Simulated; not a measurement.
Band-structure calculation of Bi2Ru2O7 (part 1 of 2)

- system: Bi2Ru2O7 (22 atoms in the cell)
- method: DFT PBEsol, spin-orbit coupling, plane waves, PAW

The structure derives from a Materials Project entry. Figures and captions count atoms from 1; the log counts them from 0 in places.

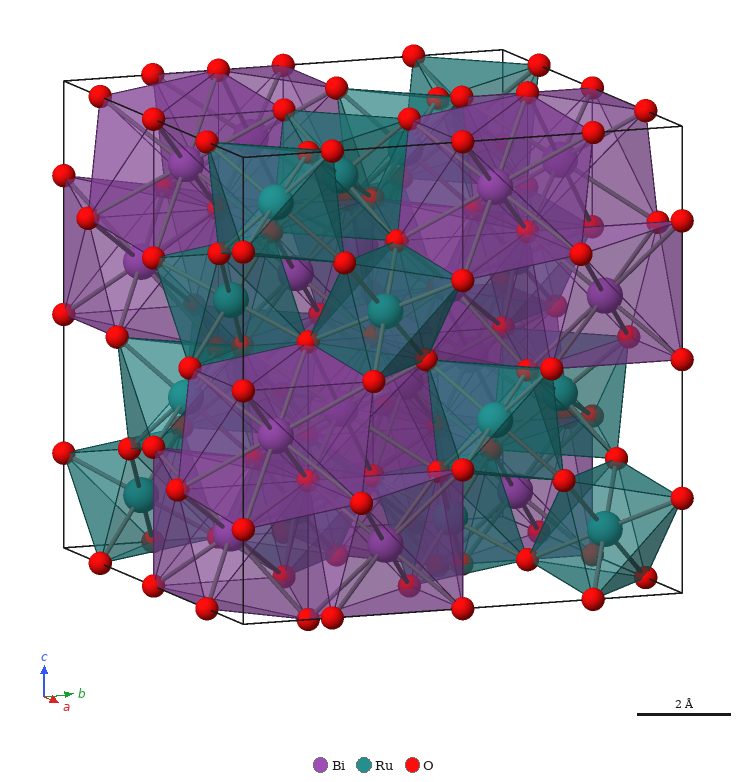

*The structure as given in the input (polyhedral view of the cell 4 times as large as that of the calculation, set on its symmetry axes, seen slightly off an axis; polyhedra are completed across the faces of the cell). An atom can appear more than once, as a periodic image.*

### Results in brief

```tsv
quantity	value
outcome	converged
space group (tolerance 0.01 Å)	Fd-3m (227)
electrons treated	208
free energy	−80244.3896 eV
Fermi energy	12.869 eV
gap on the k-point mesh	none (metallic)
net moment of the cell	0.00 μB
integrated absolute moment	0.00 μB
pressure	0.27 GPa
largest force (length of the vector)	0.120 eV/Å
hardware	8 threads of Intel Xeon @ 2.50GHz (Skylake/Cascade Lake), 189 GiB of memory available, shared host
wall time	6.5 min (CPU time 48 min)
peak memory	9.9 GiB
```

### Input file
```yaml
crystal:
  lattice:
    - [0.0, 5.1246179047, 5.1246179047]
    - [5.1246179047, 0.0, 5.1246179047]
    - [5.1246179047, 5.1246179047, 0.0]
  atoms:
    - { symbol: Bi, position: [0.625, 0.625, 0.125] }
    - { symbol: Bi, position: [0.625, 0.125, 0.625] }
    - { symbol: Bi, position: [0.125, 0.625, 0.625] }
    - { symbol: Bi, position: [0.625, 0.625, 0.625] }
    - { symbol: Ru, position: [0.125, 0.125, 0.625] }
    - { symbol: Ru, position: [0.125, 0.625, 0.125] }
    - { symbol: Ru, position: [0.625, 0.125, 0.125] }
    - { symbol: Ru, position: [0.125, 0.125, 0.125] }
    - { symbol: O, position: [0.75, 0.75, 0.75] }
    - { symbol: O, position: [0.5, 0.5, 0.5] }
    - { symbol: O, position: [0.0472693128, 0.4527306872, 0.0472693128] }
    - { symbol: O, position: [0.7972693128, 0.2027306872, 0.7972693128] }
    - { symbol: O, position: [0.0472693128, 0.0472693128, 0.4527306872] }
    - { symbol: O, position: [0.4527306872, 0.0472693128, 0.0472693128] }
    - { symbol: O, position: [0.0472693128, 0.4527306872, 0.4527306872] }
    - { symbol: O, position: [0.4527306872, 0.4527306872, 0.0472693128] }
    - { symbol: O, position: [0.4527306872, 0.0472693128, 0.4527306872] }
    - { symbol: O, position: [0.2027306872, 0.7972693128, 0.7972693128] }
    - { symbol: O, position: [0.7972693128, 0.2027306872, 0.2027306872] }
    - { symbol: O, position: [0.2027306872, 0.7972693128, 0.2027306872] }
    - { symbol: O, position: [0.7972693128, 0.7972693128, 0.2027306872] }
    - { symbol: O, position: [0.2027306872, 0.2027306872, 0.7972693128] }
basis:
  ecutwfc: 420
kpoints:
  mp_grid: { grid: [6, 6, 6] }
  band_path:
    path:
      - [[0.0, 0.0, 0.0], [0.5, 0.0, 0.5], [0.625, 0.25, 0.625]]
      - [[0.375, 0.375, 0.75], [0.0, 0.0, 0.0], [0.5, 0.5, 0.5], [0.5, 0.25, 0.75], [0.5, 0.0, 0.5]]
    npoints: 10
hamiltonian:
  xc: pbesol
scf:
  occupations: { method: gaussian, width: 0.1 }
output:
  forces: true
  stress: true
  eigenvalues: true
  populations: true
  dos: { projected: true, de: 0.02 }
  bader: false
  write_density: true
  write_potential: true
  elf: true
  volumetric_format: npy
magnetization:
  noncollinear: true
  spin_orbit: true
```

Command:
```bash
dft run input.yaml --threads 8 --pin off --max-ram 22528MiB --backend cpu --events-out ev --progress --plain --runs-dir out
```

### What the program printed
```
Engine: dft, x86_64-unknown-linux-gnu
Pseudopotentials: kind: paw_fr
Pseudopotential: Bi, paw_fr, valence charge 15, recommended cutoff 420 eV (normal), Bi.paw#standard-fr
Pseudopotential: Ru, paw_fr, valence charge 16, recommended cutoff 420 eV (normal), Ru.paw#standard-fr
Pseudopotential: O, paw_fr, valence charge 6, recommended cutoff 420 eV (normal), O.paw#standard-fr
Functional definition: PBEsol
  exchange = pbesol_x
  correlation = pbesol_c
non-collinear run that drives no moment, with spin-orbit: no starting moment large enough to seed its density (crystal.atoms[].spin), no starting occupations that ask for one, no magnetisation constraint and no magnetic field, so the semilocal B_xc is pinned to zero
Crystal: 22 atoms, lattice volume = 269.162 Å³
Basis set: ecut = 420 eV, 5209 PW (Γ), exchange–correlation on 100×100×100 points (8 copies of the dense FFT grid, shifted against one another)
Bands: 252, of which v1, the nominal top of the filled ones, is band 208 counted from 1 (207 counted from 0)
Symmetry: 48 space group operations + 48 with time reversal
Magnetic group: BNS 227.129 (UNI 1631), of the structure as read, at distance tolerance 6.5e-5 Å
k-points: 16 of 216
Projection manifold: j_resolved (fully-relativistic pseudo-atomic orbitals)
Non-local potential: Bi, projectors of the file, l = 0: 2, l = 1: 4, l = 2: 4, l = 3: 4
Non-local potential: Ru, projectors of the file, l = 0: 3, l = 1: 4, l = 2: 4, l = 3: 2
Non-local potential: O, projectors of the file, l = 0: 2, l = 1: 4, l = 2: 2
PAW form: soft (Blöchl's): semilocal exchange-correlation on the pseudo side does not see the compensation charge
PAW frozen core: Bi, regenerated for the run's functional, and the local potential with it (the file was generated under x = pbe(κ = 0.804, μ = 0.2195149727645171), c = pbe(β = 0.06672455060314922))
PAW frozen core: Ru, regenerated for the run's functional, and the local potential with it (the file was generated under x = pbe(κ = 0.804, μ = 0.2195149727645171), c = pbe(β = 0.06672455060314922))
PAW frozen core: O, regenerated for the run's functional, and the local potential with it (the file was generated under x = pbe(κ = 0.804, μ = 0.2195149727645171), c = pbe(β = 0.06672455060314922))
PAW one-centre angular grid: Bi, 590 points (default); XC on 64 Gauss nodes
PAW one-centre angular grid: Ru, 590 points (default); XC on 64 Gauss nodes
PAW one-centre angular grid: O, 110 points (default); XC on 64 Gauss nodes
Initial density: superposition of atomic densities (chi_scale 0.1, normalization cell, long waves kept (reshape's long-wave potential 0.21 eV rms))
Initial wavefunctions: pseudopotential atomic-orbital guess
Functional: x = pbesol(κ = 0.804, μ = 0.12345679012345678), c = pbesol(β = 0.046)
SCF iter   1: F=—  HF=-80247.676026 eV  |F-HF|=—  |Δ(HF+E_count)|=         —  Δρ=8.27e-2  dr2=2.24e1  dr2_m=0.00e0 (ungated)  ethr=3.10e-3  |M|=0.00e0 ∫|m|=0.00e0 μB  |m|>n=0.0e0 m-floor=0.0e0 τ_xc=0.0e0  β_m=0.30  ⟨swp⟩=5.0  Hψ=8226  notcnv=0  defer=144
preconditioner: auto → Kerker (q_TF=auto, 2.614 Å⁻¹)  [metal: Δε(μ)=0.012 eV  Ē_g=14.740 eV  σ=0.100 eV  W_gap=0.07  n_scr=64 (ndim 8)  ℏωp=30.0 eV  f_vac=0.000  D(μ)=6.60/eV (n_scr^D=50)]
spin=Noncollinear: Kerker preconditioning applied to the charge; magnetization (m_x, m_y, m_z) channels mix plain (no charge-response kernel on spin).
SCF iter   2: F=—  HF=-80245.191585 eV  |F-HF|=—  |Δ(HF+E_count)|=    2.48e0  Δρ=5.01e-2  dr2=4.91e0  dr2_m=0.00e0 (ungated)  ethr=3.10e-3  |M|=0.00e0 ∫|m|=0.00e0 μB  |m|>n=0.0e0 m-floor=0.0e0 τ_xc=0.0e0  β_m=0.42  ⟨swp⟩=2.0  Hψ=2536  notcnv=0  defer=528
SCF iter   3: F=—  HF=-80244.508276 eV  |F-HF|=—  |Δ(HF+E_count)|=   6.83e-1  Δρ=2.35e-2  dr2=8.43e-1  dr2_m=0.00e0 (ungated)  ethr=2.36e-3  |M|=0.00e0 ∫|m|=0.00e0 μB  |m|>n=0.0e0 m-floor=0.0e0 τ_xc=0.0e0  β_m=0.60  ⟨swp⟩=2.1  Hψ=2131  notcnv=0  defer=526
SCF iter   4: F=—  HF=-80244.380368 eV  |F-HF|=—  |Δ(HF+E_count)|=   1.28e-1  Δρ=5.11e-3  dr2=1.01e-1  dr2_m=0.00e0 (ungated)  ethr=4.06e-4  |M|=0.00e0 ∫|m|=0.00e0 μB  |m|>n=0.0e0 m-floor=0.0e0 τ_xc=0.0e0  β_m=0.68  ⟨swp⟩=2.0  Hψ=3593  notcnv=0  defer=552
SCF iter   5: F=—  HF=-80244.381773 eV  |F-HF|=—  |Δ(HF+E_count)|=   1.41e-3  Δρ=2.99e-3  dr2=2.40e-2  dr2_m=0.00e0 (ungated)  ethr=4.85e-5  |M|=0.00e0 ∫|m|=0.00e0 μB  |m|>n=0.0e0 m-floor=0.0e0 τ_xc=0.0e0  β_m=0.77  ⟨swp⟩=2.0  Hψ=2679  notcnv=0  defer=552
SCF iter   6: F=—  HF=-80244.387416 eV  |F-HF|=—  |Δ(HF+E_count)|=   5.64e-3  Δρ=1.25e-3  dr2=4.43e-3  dr2_m=0.00e0 (ungated)  ethr=1.16e-5  |M|=0.00e0 ∫|m|=0.00e0 μB  |m|>n=0.0e0 m-floor=0.0e0 τ_xc=0.0e0  β_m=0.83  ⟨swp⟩=2.0  Hψ=2796  notcnv=0  defer=552
SCF iter   7: F=—  HF=-80244.389620 eV  |F-HF|=—  |Δ(HF+E_count)|=   2.20e-3  Δρ=3.23e-4  dr2=2.65e-4  dr2_m=0.00e0 (ungated)  ethr=2.13e-6  |M|=0.00e0 ∫|m|=0.00e0 μB  |m|>n=0.0e0 m-floor=0.0e0 τ_xc=0.0e0  β_m=0.92  ⟨swp⟩=2.0  Hψ=2786  notcnv=0  defer=552
SCF iter   8: F=—  HF=-80244.389955 eV  |F-HF|=—  |Δ(HF+E_count)|=   3.35e-4  Δρ=9.44e-5  dr2=2.53e-5  dr2_m=0.00e0 (ungated)  ethr=1.28e-7  |M|=0.00e0 ∫|m|=0.00e0 μB  |m|>n=0.0e0 m-floor=0.0e0 τ_xc=0.0e0  β_m=0.96  ⟨swp⟩=2.0  Hψ=2837  notcnv=0  defer=552
SCF iter   9: F=—  HF=-80244.389589 eV  |F-HF|=—  |Δ(HF+E_count)|=   3.66e-4  Δρ=2.31e-5  dr2=1.69e-6  dr2_m=0.00e0 (ungated)  ethr=1.22e-8  |M|=0.00e0 ∫|m|=0.00e0 μB  |m|>n=0.0e0 m-floor=0.0e0 τ_xc=0.0e0  β_m=0.98  ⟨swp⟩=2.0  Hψ=2826  notcnv=0  defer=552
SCF iter  10: F=—  HF=-80244.389590 eV  |F-HF|=—  |Δ(HF+E_count)|=   8.31e-7  Δρ=1.31e-5  dr2=6.34e-7  dr2_m=0.00e0 (ungated)  ethr=8.12e-10  |M|=0.00e0 ∫|m|=0.00e0 μB  |m|>n=0.0e0 m-floor=0.0e0 τ_xc=0.0e0  β_m=0.96  ⟨swp⟩=2.0  Hψ=3255  notcnv=0  defer=552
SCF iter  11: F=-80244.389590 eV  HF=-80244.389590 eV  |F-HF|=4.31e-8  |Δ(HF+E_count)|=   1.98e-8  Δρ=4.96e-6  dr2=8.06e-8  dr2_m=0.00e0 (ungated)  ethr=4.81e-11  |M|=0.00e0 ∫|m|=0.00e0 μB  |m|>n=0.0e0 m-floor=0.0e0 τ_xc=0.0e0  ⟨swp⟩=14.4  Hψ=17240  notcnv=0
SCF 1 converged in 11 iterations: F = -80244.389590 eV  dr2 = 8.06e-8
  greatest PAW one-centre occupation: 0.998 electrons in one spin orbital (limit 2), on the Ru atom at site 7 (counted from 0), in its partial waves of l = 0
```

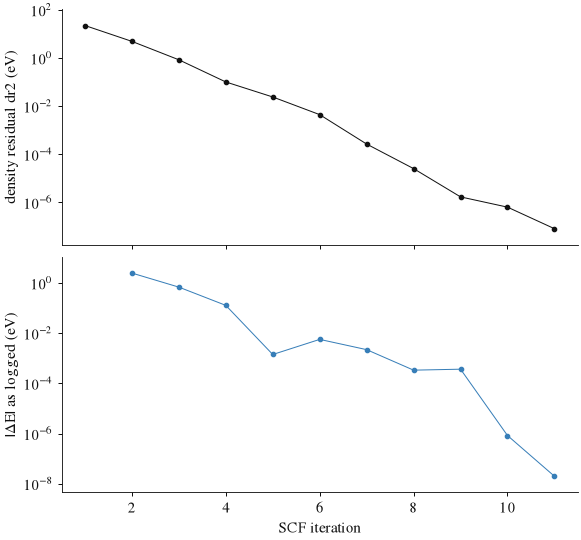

*Convergence of the self-consistent field: density residual dr2 and size of the energy change against the SCF iteration.*

The residual falls at every step.

```
NSCF: frozen V_eff on 62 k-points
SCF converged after 11 iterations
Magnetization: |M| = 0.0000 μB,  M = (+0.0000, +0.0000, +0.0000) μB
Absolute magnetization: 0.0000 μB (∫|m|)
  site 0: m = (+0.0000, +0.0000, +0.0000) μB, |m| = 0.0000 μB  (R = 0.92 Å)
  site 1: m = (+0.0000, +0.0000, +0.0000) μB, |m| = 0.0000 μB  (R = 0.92 Å)
  site 2: m = (+0.0000, +0.0000, +0.0000) μB, |m| = 0.0000 μB  (R = 0.92 Å)
  site 3: m = (+0.0000, +0.0000, +0.0000) μB, |m| = 0.0000 μB  (R = 0.92 Å)
  site 4: m = (+0.0000, +0.0000, +0.0000) μB, |m| = 0.0000 μB  (R = 0.82 Å)
  site 5: m = (+0.0000, +0.0000, +0.0000) μB, |m| = 0.0000 μB  (R = 0.82 Å)
  site 6: m = (+0.0000, +0.0000, +0.0000) μB, |m| = 0.0000 μB  (R = 0.82 Å)
  site 7: m = (+0.0000, +0.0000, +0.0000) μB, |m| = 0.0000 μB  (R = 0.82 Å)
  site 8: m = (+0.0000, +0.0000, +0.0000) μB, |m| = 0.0000 μB  (R = 0.92 Å)
  site 9: m = (+0.0000, +0.0000, +0.0000) μB, |m| = 0.0000 μB  (R = 0.92 Å)
  site 10: m = (+0.0000, +0.0000, +0.0000) μB, |m| = 0.0000 μB  (R = 0.82 Å)
  site 11: m = (+0.0000, +0.0000, +0.0000) μB, |m| = 0.0000 μB  (R = 0.82 Å)
  site 12: m = (+0.0000, +0.0000, +0.0000) μB, |m| = 0.0000 μB  (R = 0.82 Å)
  site 13: m = (+0.0000, +0.0000, +0.0000) μB, |m| = 0.0000 μB  (R = 0.82 Å)
  site 14: m = (+0.0000, +0.0000, +0.0000) μB, |m| = 0.0000 μB  (R = 0.82 Å)
  site 15: m = (+0.0000, +0.0000, +0.0000) μB, |m| = 0.0000 μB  (R = 0.82 Å)
  site 16: m = (+0.0000, +0.0000, +0.0000) μB, |m| = 0.0000 μB  (R = 0.82 Å)
  site 17: m = (+0.0000, +0.0000, +0.0000) μB, |m| = 0.0000 μB  (R = 0.82 Å)
  site 18: m = (+0.0000, +0.0000, +0.0000) μB, |m| = 0.0000 μB  (R = 0.82 Å)
  site 19: m = (+0.0000, +0.0000, +0.0000) μB, |m| = 0.0000 μB  (R = 0.82 Å)
  site 20: m = (+0.0000, +0.0000, +0.0000) μB, |m| = 0.0000 μB  (R = 0.82 Å)
  site 21: m = (+0.0000, +0.0000, +0.0000) μB, |m| = 0.0000 μB  (R = 0.82 Å)
Free energy (F): -80244.389590 eV
Harris-Foulkes:  -80244.389590 eV  (|F-HF|=4.31e-8)
Internal energy: -80244.363899 eV  (E = F + TS)
E sigma→0 (E₀):  -80244.376745 eV
Entropy (-TS):   -0.025690 eV (-1.168 meV/atom)
Fermi energy:    12.869221 eV
--- Per-component energies (eV) ---
  E_band       = -877.986127
  E_kinetic    = 5690.814987
  E_local      = -16661.555378  (includes V_loc(G=0)·N_el)
  E_nonlocal   = 4326.744440
  E_hartree    = 5566.598065
  E_xc         = -2374.330115
  E_vxc        = -2832.666573  (∫ρ·V_xc dr)
  E_paw        = -57934.018750  (= ΣΔE_a)
  E_vpaw       = -2534.538893  (= ΣTr[D̂ρ^β])
  E_aug_tail   = 0.032392  (compensation charges beyond the density's cutoff)
  E_ewald      = -18860.571334
  E_core_change = 1.921794  (= ΣΔE_core)
  E_smearing   = -0.025690  (= −TS)
  E_closure    = -0.000000  (closes the sum)
  Σ components = -80244.389590   (vs F -80244.389590, Δ=0.00e0)
--- Forces (eV/Å), atoms counted from 1 ---
  atom   1  Bi     0.00000000    -0.00000000    -0.00000000
  atom   2  Bi     0.00000000    -0.00000000     0.00000000
  atom   3  Bi     0.00000000    -0.00000000     0.00000000
  atom   4  Bi     0.00000000    -0.00000000    -0.00000000
  atom   5  Ru     0.00000000    -0.00000000     0.00000000
  atom   6  Ru     0.00000000    -0.00000000     0.00000000
  atom   7  Ru     0.00000000     0.00000000     0.00000000
  atom   8  Ru     0.00000000    -0.00000000    -0.00000000
  atom   9  O      0.00000000     0.00000000    -0.00000000
  atom  10  O      0.00000000     0.00000000    -0.00000000
  atom  11  O     -0.00000000     0.11974300     0.00000000
  atom  12  O      0.00000000     0.11974300    -0.00000000
  atom  13  O     -0.00000000     0.00000000     0.11974300
  atom  14  O      0.11974300     0.00000000    -0.00000000
  atom  15  O     -0.11974300    -0.00000000    -0.00000000
  atom  16  O     -0.00000000     0.00000000    -0.11974300
  atom  17  O      0.00000000    -0.11974300     0.00000000
  atom  18  O      0.11974300     0.00000000     0.00000000
  atom  19  O     -0.11974300    -0.00000000     0.00000000
  atom  20  O      0.00000000    -0.11974300    -0.00000000
  atom  21  O     -0.00000000    -0.00000000     0.11974300
  atom  22  O     -0.00000000     0.00000000    -0.11974300
  max |Σ_I F_I| component: 6.94e-17 eV/Å
--- Stress (GPa, compression-positive) ---
        0.268662      -0.000000       0.000000
       -0.000000       0.268662      -0.000000
        0.000000      -0.000000       0.268662
  P = ⅓ Tr σ = 0.2687 GPa (2.687 kbar)
--- Band table (eV; the first three rows and the last of 16) ---
  k-point 0: bands = ["-60.4169", "-60.4169", "-60.4144", "-60.4144", "-60.4144", "-60.4144", "-60.4144", "-60.4144", "-32.8183", "-32.8183", "-32.8183", "-32.8183", "-32.8102", "-32.8102", "-32.7989", "-32.7989", "-29.5216", "-29.5216", "-29.5216", "-29.5216", "-29.4971", "-29.4971", "-29.4971", "-29.4971", "-29.3186", "-29.3186", "-29.3119", "-29.3119", "-29.2776", "-29.2776", "-29.2776", "-29.2776", "-11.9424", "-11.9424", "-11.7675", "-11.7675", "-11.7675", "-11.7675", "-11.7192", "-11.7192",
      "-11.7077", "-11.7077", "-11.7077", "-11.7077", "-11.6879", "-11.6879", "-11.6879", "-11.6879", "-9.3912", "-9.3912", "-8.8704", "-8.8704", "-8.8224", "-8.8224", "-8.8224", "-8.8224", "-8.7886", "-8.7886", "-8.7732", "-8.7732", "-8.7732", "-8.7732", "-8.7303", "-8.7303", "-8.7303", "-8.7303", "-8.6931", "-8.6931", "-8.6931", "-8.6931", "-8.6667", "-8.6667", "-7.2795", "-7.2795", "-6.7046", "-6.7046", "-5.9896", "-5.9896", "-5.9896", "-5.9896",
      "-5.9710", "-5.9710", "-5.5748", "-5.5748", "-5.5748", "-5.5748", "-5.5381", "-5.5381", "-5.5381", "-5.5381", "-5.4165", "-5.4165", "-5.4165", "-5.4165", "-5.4045", "-5.4045", "-5.3638", "-5.3638", "-4.9997", "-4.9997", "1.6259", "1.6259", "1.6259", "1.6259", "1.6323", "1.6323", "3.4124", "3.4124", "5.4880", "5.4880", "5.4880", "5.4880", "5.5275", "5.5275", "5.7721", "5.7721", "5.7721", "5.7721", "5.7913", "5.7913",
      "5.7913", "5.7913", "5.8241", "5.8241", "6.1725", "6.1725", "7.2631", "7.2631", "7.2631", "7.2631", "7.2970", "7.2970", "7.3281", "7.3281", "7.5383", "7.5383", "7.5383", "7.5383", "7.7537", "7.7537", "7.9011", "7.9011", "7.9206", "7.9206", "8.0332", "8.0332", "8.0332", "8.0332", "8.2446", "8.2446", "8.2446", "8.2446", "8.4336", "8.4336", "8.4336", "8.4336", "8.9704", "8.9704", "9.1165", "9.1165",
      "9.1165", "9.1165", "9.1320", "9.1320", "9.1476", "9.1476", "9.1476", "9.1476", "9.2868", "9.2868", "9.2868", "9.2868", "9.3110", "9.3110", "9.3738", "9.3738", "9.3738", "9.3738", "9.3765", "9.3765", "10.1512", "10.1512", "10.2857", "10.2857", "10.2857", "10.2857", "10.5691", "10.5691", "10.5691", "10.5691", "10.6172", "10.6172", "11.6258", "11.6258", "11.6258", "11.6258", "11.9161", "11.9161", "12.1039", "12.1039",
      "12.1039", "12.1039", "12.6946", "12.6946", "12.6946", "12.6946", "12.7122", "12.7122", "13.3107", "13.3107", "14.1088", "14.1088", "14.1088", "14.1088", "14.2335", "14.2335", "14.2630", "14.2630", "14.5708", "14.5708", "15.4819", "15.4819", "15.4819", "15.4819", "15.5449", "15.5449", "15.5449", "15.5449", "16.1937", "16.1937", "16.1937", "16.1937", "16.3046", "16.3046", "16.6723", "16.6723", "16.6723", "16.6723", "17.0607", "17.0607",
      "17.9662", "17.9662", "17.9662", "17.9662", "18.0346", "18.0346", "18.2192", "18.2192", "18.2192", "18.2192", "19.2901", "19.2901"]
```
